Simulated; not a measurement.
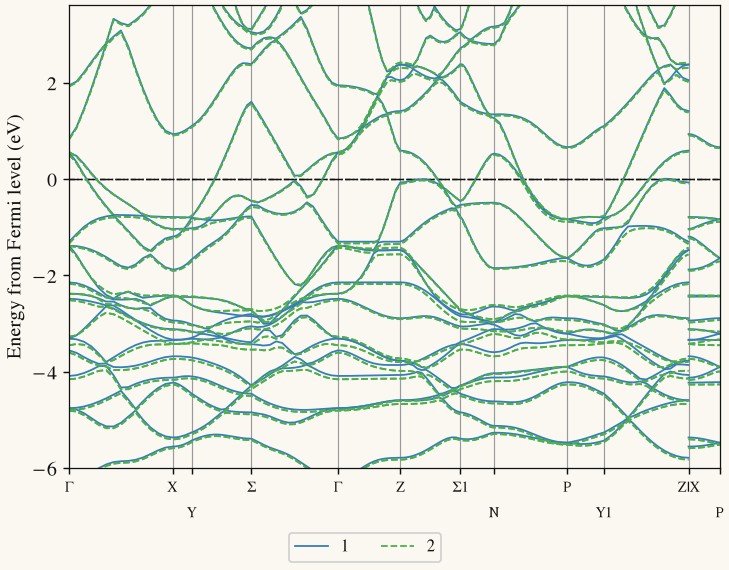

Band structures of SrPd$_{2}$As$_{2}$, space group I4/mmm (No. 139), 5 atoms in the primitive cell (a = 4.398 Å, c = 10.309 Å (tetragonal axes)), by two methods on the same cell. Each is counted from its own Fermi level.

Which curve is which? The methods: PBE+SOC, PBE.

Answer. 1 is PBE; 2 is PBE+SOC. PBE gives a metal and PBE+SOC gives a metal. Spin-orbit coupling splits levels that are degenerate without it.

Settings. PBE: built-in PAW, no spin polarisation, no spin-orbit coupling, 9×9×9 k mesh, 420 eV cutoff, Fermi-Dirac smearing of 0.05 eV. PBE+SOC: built-in PAW, spin-orbit coupling, no magnetisation, 7×7×7 k mesh, 420 eV cutoff, Fermi-Dirac smearing of 0.05 eV.

In reduced coordinates of the cell that was run, X is (0, 0, 0.5), Y is (−0.091, 0.091, 0.5), Σ is (−0.296, 0.296, 0.296), Z is (0.5, 0.5, −0.5), Σ1 is (0.296, 0.704, −0.296), N is (0, 0.5, 0), P is (0.25, 0.25, 0.25) and Y1 is (0.5, 0.5, −0.091). Bands are joined in order of energy. The cell is a database's computed one.

Timing: of two timed runs behind this (inputs of 5 atoms), the shorter took 9.7 s of wall time and the longer 2.4 min, on 2 threads of AMD EPYC 9R14 (Zen 4) or Intel Xeon Platinum 8488C (Sapphire Rapids). The hosts were shared with other jobs. The program was a development build.
